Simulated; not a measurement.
## Run report: PtTe2, single-point calculation

- system: PtTe2 (P-3m1, 3 atoms in the cell)
- method: density functional or hybrid calculation with the settings of its input, plane waves

The structure derives from an entry of the Crystallography Open Database. The geometry comes from this level: r2scan-rvv10.

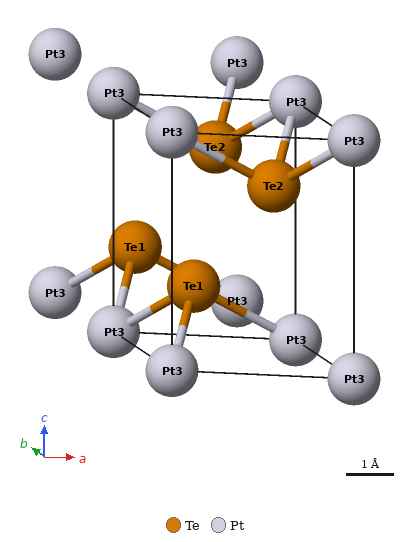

The structure (ball-and-stick view of the cell of the calculation, repeated 1 × 2 × 1, seen slightly off an axis; atoms are numbered from 1 in the order of the input). Near neighbours in the crystal (not all of them lie inside the picture): Te has 3 Pt at 2.70 Å; Pt has 6 Te at 2.70 Å.

The input:
```yaml
crystal:
  lattice:
    - [4.0381735142, 0.0, 0.0]
    - [-2.0190867571, 3.4971608482, 0.0]
    - [0.0, 0.0, 5.3109405872]
  atoms:
    - { symbol: Te, position: [0.3333333333, 0.6666666667, 0.2568471026] }
    - { symbol: Te, position: [0.6666666667, 0.3333333333, 0.7431528974] }
    - { symbol: Pt, position: [0.0, 0.0, 0.0] }
kpoints:
  mp_grid: { grid: [6, 6, 2] }
hamiltonian:
  xc: { exchange: pbe, correlation: pbe, exx: { coeff: 1.5, omega: 0.5 } }
scf:
  occupations: { method: fermi_dirac, width: 0.02 }
  n_extra_bands: 4
output:
  forces: true
  stress: true
  eigenvalues: true
```

Machine: 4 CPU threads, shared host.

Command:
```bash
dft run input.yaml --threads 4 --pin off --max-ram 3686MiB --backend cpu --events-out ev --progress --plain --runs-dir out
```

Log:
```
Error: invalid value for `hamiltonian.xc.exx.coeff`: must be finite and in (0, 1]; got 1.5
```

Outcome:

```tsv
quantity	value
outcome	refused by the program
space group (tolerance 0.01 Å)	P-3m1 (164)
```

Some settings of this run were drawn to be unusual or wrong. The program refused the input: “invalid value for `hamiltonian.xc.exx.coeff`: must be finite and in (0, 1]; got 1.5”

The run behind this (3 atoms in its input) lasted 0.02 s of wall time on 4 threads (processor not recorded). The program was a development build.
